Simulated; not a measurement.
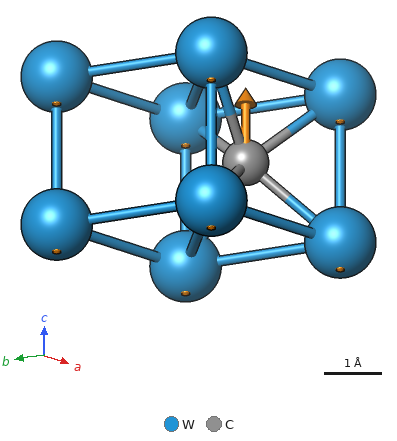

One vibrational mode of crystalline WC at the zone centre. The orange arrows are the displacements of the atoms (eigenvector over the root of the mass), of arbitrary overall length and sign. The picture is a ball-and-stick view of the cell of the calculation, seen from a free direction.

Level of theory: DFT PBE, scalar-relativistic, plane waves, PAW. (plane-wave cutoff 420 eV; k-point mesh 24 × 24 × 20; occupations fermi dirac; smearing width 0.15 eV; no spin polarisation)

The frequencies depend somewhat on the k-mesh and the smearing.

> What mode is this, and where does it lie in the spectrum?

This is the A₂″ mode at 565 cm⁻¹, the lowest optical level, infrared-active by symmetry. The C sublattice moves against the W sublattice, along c; the kinetic energy is shared as C 94 %, W 6 %. In this calculation the crystal has no gap, so free carriers would screen its infrared response.

Time and hardware: the PBE phonon run behind this needed 6 min (wall time) on one thread of AMD EPYC (Zen 3), with a peak memory of 1.6 GiB. The host was shared with other jobs. The program was a development build.
